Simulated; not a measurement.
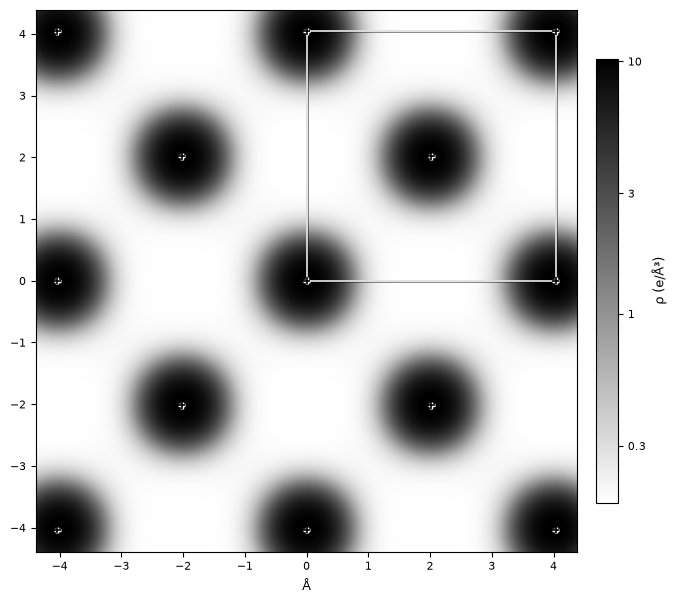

The valence electron density on a plane through atoms (crosses mark nuclei in the plane).

Level of theory: DFT PBE+D3(BJ), scalar-relativistic, plane waves, PAW.

Candidates:
A. Ti, a = 4.04 Å, b = 4.04 Å, c = 4.04 Å, α = 90.00°, β = 90.00°, γ = 90.00°. Space group Fm-3m; computed without spin polarisation.
B. Ti8Br (slab), a = 5.71 Å, b = 5.71 Å, c = 24.06 Å, α = 90.00°, β = 90.00°, γ = 90.00°. Relaxed with some atoms or directions held in place (force components of up to 0.5 eV/Å remain); computed without spin polarisation.

**Which candidate gave the map?**

Candidate A: Ti on the (100) plane of the conventional cell, which holds Ti. Ti–Ti (2.86 Å): the density is about 0.2 e/Å³ at the midpoint.

Of two timed runs behind this, the shorter needed 2.9 s of wall time and the longer 8.6 min, on 4 threads of Arm Neoverse V2 or Intel Xeon at 2.7 GHz. The hosts were shared with other jobs. The program was a development build.
